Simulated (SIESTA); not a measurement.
## Energy of Al$_{2}$O$_{3}$ along an even scaling of the cell

System: Al$_{2}$O$_{3}$ (10 atoms in the cell).
Method: Kohn-Sham DFT of a periodic cell, PBEsol, PseudoDojo 0.4 standard, converted to PSML, no spin polarisation (SIESTA 5.4.2).

The 7 runs differ only in the geometry, by an even scaling of the cell at fixed fractional positions. The structure derives from a Materials Project entry.

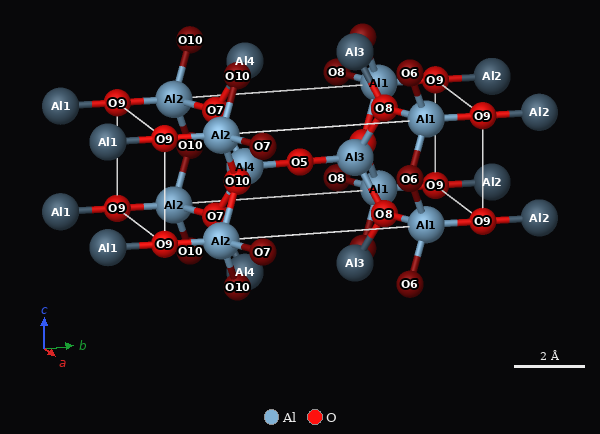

Figure 1. The structure of run 4 (ball-and-stick view of the cell of the calculation, seen slightly off an axis; neighbours outside the cell are drawn fainter; atoms are numbered from 1 in the order of the input). An atom can appear more than once, as a periodic image.

## Input of run 4
```
SystemName                      Al2O3
SystemLabel                     Al2O3
NumberOfSpecies                 2
NumberOfAtoms                   10
%block ChemicalSpeciesLabel
  1  13 Al
  2   8 O
%endblock ChemicalSpeciesLabel

LatticeConstant                 1.0 Ang
%block LatticeVectors
     4.6137770000     0.0000000000     0.0000000000
     0.0000000000     9.5632790000     0.0000000000
     0.0000000000     0.0000000000     3.1198620000
%endblock LatticeVectors
AtomicCoordinatesFormat         Fractional
%block AtomicCoordinatesAndAtomicSpecies
     0.9829750000     0.8245730000     0.0000000000  1  Al
     0.0170250000     0.1754270000     0.0000000000  1  Al
     0.4829750000     0.6754270000     0.5000000000  1  Al
     0.5170250000     0.3245730000     0.5000000000  1  Al
     0.5000000000     0.5000000000     0.5000000000  2  O
     0.1236350000     0.7530500000     0.5000000000  2  O
     0.3763650000     0.2530500000     0.0000000000  2  O
     0.6236350000     0.7469500000     0.0000000000  2  O
     0.0000000000     0.0000000000     0.0000000000  2  O
     0.8763650000     0.2469500000     0.5000000000  2  O
%endblock AtomicCoordinatesAndAtomicSpecies

%block kgrid.MonkhorstPack
    4   0   0  0.0
    0   2   0  0.0
    0   0   7  0.0
%endblock kgrid.MonkhorstPack
XC.Functional                   GGA
XC.Authors                      PBEsol
PAO.BasisSize                   DZP
PAO.EnergyShift                 0.003 Ry
Mesh.Cutoff                     800 Ry
OccupationFunction              FD
ElectronicTemperature           0.05 eV
MaxSCFIterations                120
SCF.MustConverge                false
SCF.Mixer.Method                Pulay
SCF.Mixer.Weight                0.25
SCF.Mixer.History               8
SCF.DM.Tolerance                5.0e-05
SCF.H.Tolerance                 1.0e-03 eV
WriteForces                     true
Charge.Mulliken                 end
```

Command:
```bash
siesta Al2O3.fdf > Al2O3.out 2>&1
```

Run 2 differs from it as follows:
```diff
-     4.6137770000     0.0000000000     0.0000000000
-     0.0000000000     9.5632790000     0.0000000000
-     0.0000000000     0.0000000000     3.1198620000
+     4.5514210183     0.0000000000     0.0000000000
+     0.0000000000     9.4340296560     0.0000000000
+     0.0000000000     0.0000000000     3.0776965339
```

## Results, with one run withheld

| run | volume per atom (Å³) | free energy per atom, from the lowest run given (meV) | pressure (GPa) | gap on the mesh (eV) |
| --- | --- | --- | --- | --- |
| 1 | 12.940 | 20.60 | 9.11 | 3.82 |
| 2 | 13.215 | ? | ? | ? |
| 3 | 13.490 | 1.41 | 2.31 | 3.54 |
| 4 | 13.766 | 0.00 | −0.60 | 3.41 |
| 5 | 14.041 | 3.34 | −3.22 | 3.27 |
| 6 | 14.316 | 10.95 | −5.58 | 3.13 |
| 7 | 14.592 | 22.42 | −7.71 | 3.00 |

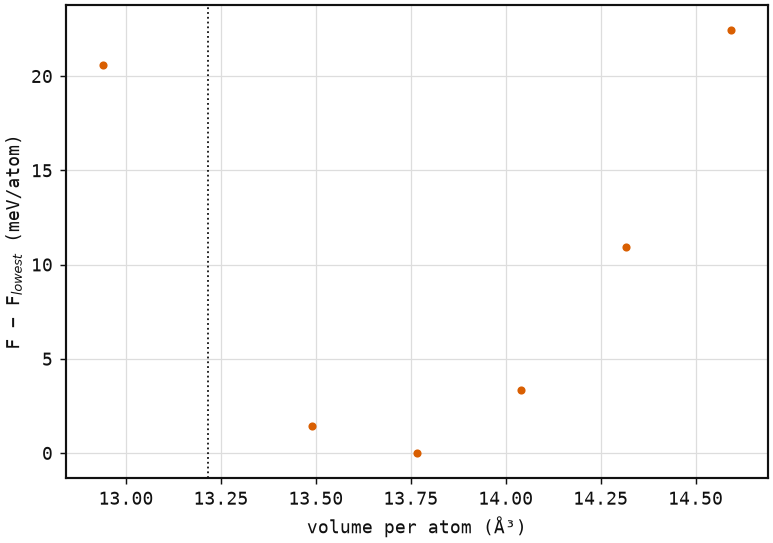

Figure 2. Free energy per atom of the runs given; the dotted line marks run 2.

What should run 2 give?

A cubic polynomial in V^(−2/3) (the Birch–Murnaghan form), fitted to the 6 runs given, misses them by at most 0.01 meV per atom. With x = V^(−2/3) − 0.17348 Å⁻², it reads F = 0.45453 − 1004.3 x + 4.4226e+05 x² + 3.4665e+05 x³ (meV per atom). At run 2 it gives 8.08 meV per atom, and the run itself gives 8.08. The slope of the fit gives a pressure −dF/dV of 5.53 GPa there, and the run prints 5.53 GPa. The fit has its minimum at 13.705 Å³ per atom, where V d²F/dV² gives 140 GPa. Cell shape and fractional positions are held, so this is the stiffness under even scaling; the relaxed bulk modulus wasn't computed. The gap on the mesh goes, without turning, from 3.82 eV in run 1 to 3.00 eV in run 7; run 2 has 3.68 eV. These are gaps of this functional on this mesh, which can miss the band edges; they aren't the measured gap.

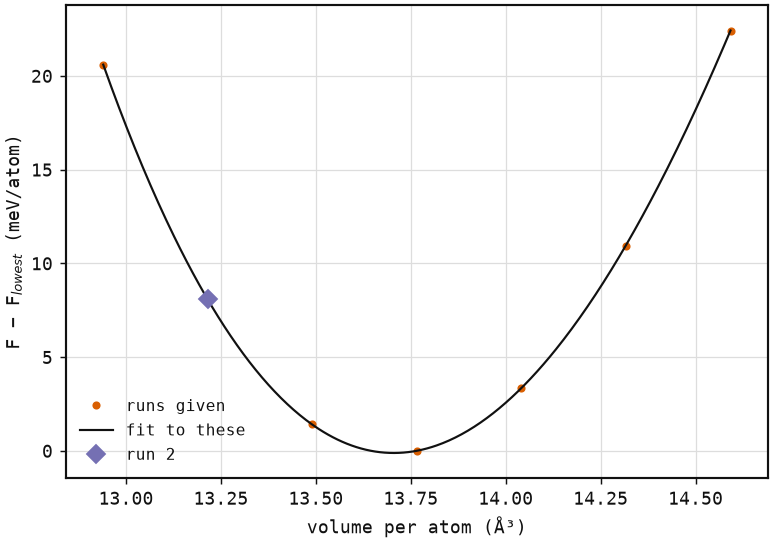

Figure 3. The fit and the withheld run.

## Some lines of the output (run 2)
```
[...]
outcell: Cell volume (Ang**3)        :    132.1509
stepf: Fermi-Dirac step function
siesta: Etot    =     -2943.682659
siesta: FreeEng =     -2943.682659
        iscf     Eharris(eV)        E_KS(eV)     FreeEng(eV)     dDmax    Ef(eV) dHmax(eV)
siesta: E_KS(eV) =            -2956.7365
siesta: E_KS - E_eggbox =     -2956.7365
siesta: Etot    =     -2956.736537
siesta: FreeEng =     -2956.736537
siesta:         Fermi =      -5.495737
siesta: Cell volume =        132.150875 Ang**3
    Orbital volume contribution        =           8.980820 eV
```

Notes: Points of doubt noted for this run: mulliken charges of long orbitals. With a small basis of atomic orbitals these values can differ much from converged plane-wave results.

Cost: 6 of the runs behind this (PBEsol single point; inputs of 10 atoms) needed 3.7 to 4.6 min of wall time each (median 3.9 min), on one thread of Arm Neoverse V2. Launch command of the longest: `siesta < Al2O3.fdf > Al2O3.out 2>&1`. The hosts were shared with other jobs.
